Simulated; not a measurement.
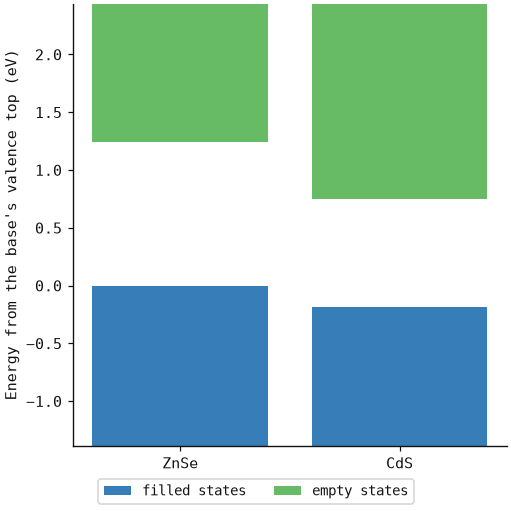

Band line-up at the interface of ZnSe(111) with a film of CdS(111) strained to its plane (in-plane strains −3.3 and −3.3 %); bulk band edges are aligned through the mean electrostatic potential of the relaxed stack. Computed with an electronic-structure code: DFT PBEsol, scalar-relativistic, plane waves, PAW.

**What are the offsets and the type of line-up?**

Going from ZnSe to CdS, the valence top moves by −0.19 eV and the conduction bottom by −0.49 eV. The line-up is type II (staggered): electrons collect in CdS and holes in ZnSe.

**What are the two gaps?**

The gap of ZnSe is 1.24 eV and that of the strained CdS 0.93 eV.

Semilocal gaps are too small, which bears most on the conduction side.
